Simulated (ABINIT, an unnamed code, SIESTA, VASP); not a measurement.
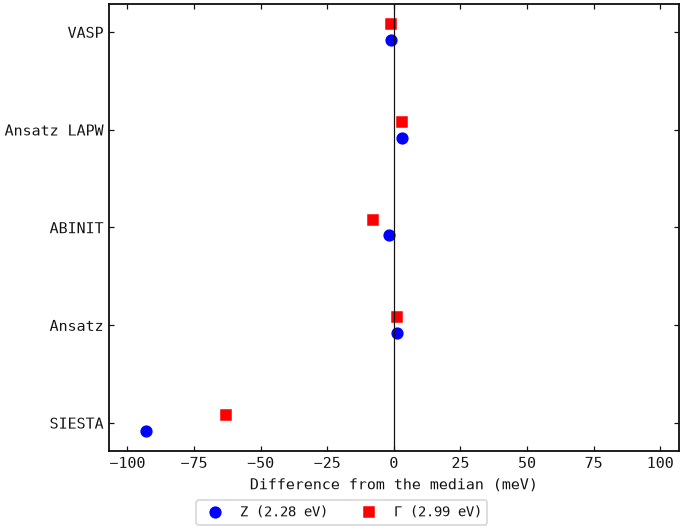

Direct gap at each named k point, for BiOBr, space group P1, 6 atoms in the cell, atoms moved at random, drawn with an rms of 0.05 Å; a = 3.92 Å, b = 3.92 Å, c = 8.08 Å, α = 90.00°, β = 90.00°, γ = 90.00°. Five runs by four programs used PBEsol (no spin polarisation, no spin-orbit coupling) on the same cell and 7×7×4 k mesh. The plot shows each result less the median of the plane-wave and all-electron runs, which the legend gives. In reduced coordinates of the cell that was run, Z is (0, 0, 0.5). The smallest gap over all k points computed is less than these values: 2.08 eV in the unnamed code, from the valence top at (0, 0.429, −0.5) in reduced coordinates to the conduction bottom at Z.

What spread should one expect between these programs?

Answer. The plane-wave and all-electron programs (unnamed code, VASP, unnamed-code LAPW and ABINIT) agree within 12 meV at these points. SIESTA departs by up to −93 meV (at Z).

| program | kind | valence electrons | Z (eV) | Γ (eV) |
| --- | --- | --- | --- | --- |
| SIESTA | local basis | 56 | 2.187 | 2.926 |
| unnamed code | plane waves | 56 | 2.281 | 2.990 |
| ABINIT | plane waves | 56 | 2.278 | 2.981 |
| unnamed-code LAPW | all-electron | – | 2.283 | 2.992 |
| VASP | plane waves | 56 | 2.279 | 2.988 |

Settings. PseudoDojo 0.4 standard (PBEsol files), Fermi-Dirac smearing of 0.05 eV (SIESTA). Unnamed-code PAW, 420 eV cutoff, Fermi-Dirac smearing of 0.05 eV (unnamed code). PseudoDojo NC SR PBEsol v0.4.1 standard, 1143 eV cutoff, Fermi-Dirac smearing of 0.05 eV (ABINIT). all-electron LAPW, Fermi-Dirac smearing of 0.05 eV (unnamed code). VASP PAW PBE potentials, release 64 (Bi_d, Br, O), 520 eV cutoff, Fermi-Dirac smearing of 0.05 eV (VASP).

Spin-orbit coupling is left out, which matters for Bi and Br. The unnamed code and VASP: the PAW data sets were made with another functional. SIESTA: the basis of atomic orbitals isn't converged, which shifts gaps and empty levels.

Wall time of the runs with 6 atoms in the input: PBEsol single point in the unnamed code (2 runs), 36 s to 4.5 min each on 1 to 4 threads. They ran on various Arm Neoverse and Intel Xeon processors. Each time covers all that its run computed. The hosts were shared with other jobs. The unnamed code was a development build.
